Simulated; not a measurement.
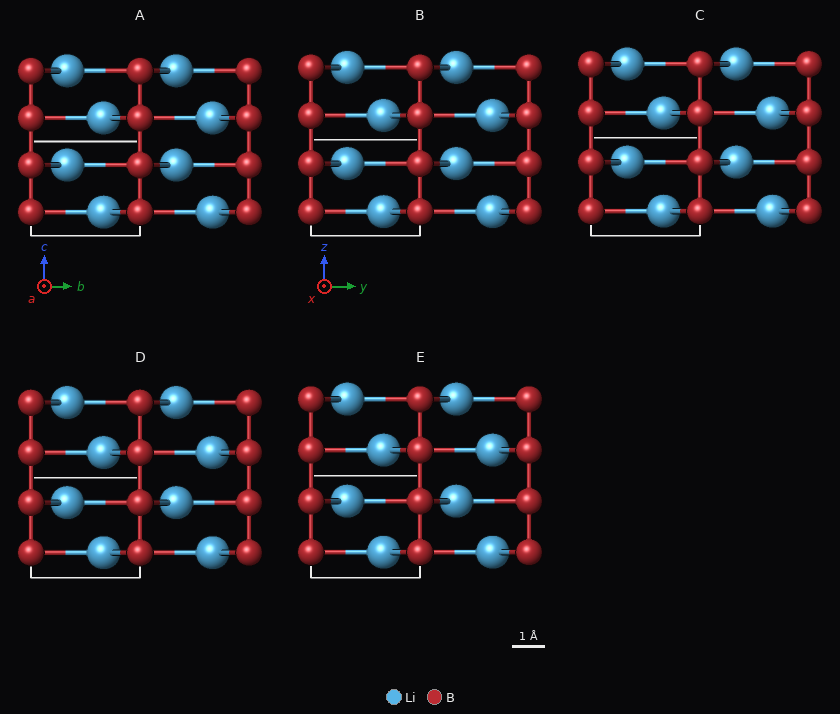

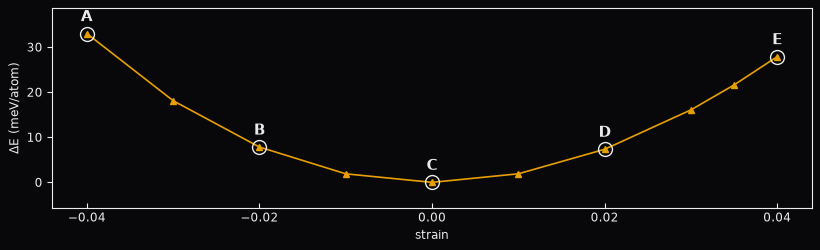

A scan of a crystal of LiB (P6_3/mmc): the cell is strained along z alone, with the atoms kept at their fractional coordinates. x, y and z are the Cartesian axes of the input. The lettered frames are marked on the plot. The picture is a ball-and-stick view of the cell of the calculation, repeated 2 × 2 × 2 with one cell outlined, seen along the a axis.

All numbers below come from an electronic-structure code, DFT PBEsol, scalar-relativistic, plane waves, PAW. (plane-wave cutoff 420 eV; k-point mesh 12 × 12 × 16; occupations gaussian; smearing width 0.15 eV; no spin polarisation). Energies (free energies at the smearing named) are counted from the relaxed crystal.

Q: Describe the profile.

A: The lowest computed point lies at the strain 0.00 (0.0 meV/atom). The end points stand at 33.0 meV/atom (−0.04) and 27.9 meV/atom (0.04). The curvature at zero strain, (1/V) d²E/dε², is about 570 GPa; it is C₃₃ with clamped ions. The distortion keeps the space group P6_3/mmc. At the strain −0.04 the cell of the drawing goes c 3.107 → 2.983 Å.

Timing: 10 of the runs behind this (PBEsol single point; inputs of 4 atoms) took 4 to 5.7 s of wall time each (median 4.4 s), on one thread of Arm Neoverse V1. Launch command: `dft run input.yaml --threads 1 --pin off --max-ram 2560MiB --backend cpu --events-out ev --progress --plain --runs-dir out`. The hosts were shared, and the program was a development build.
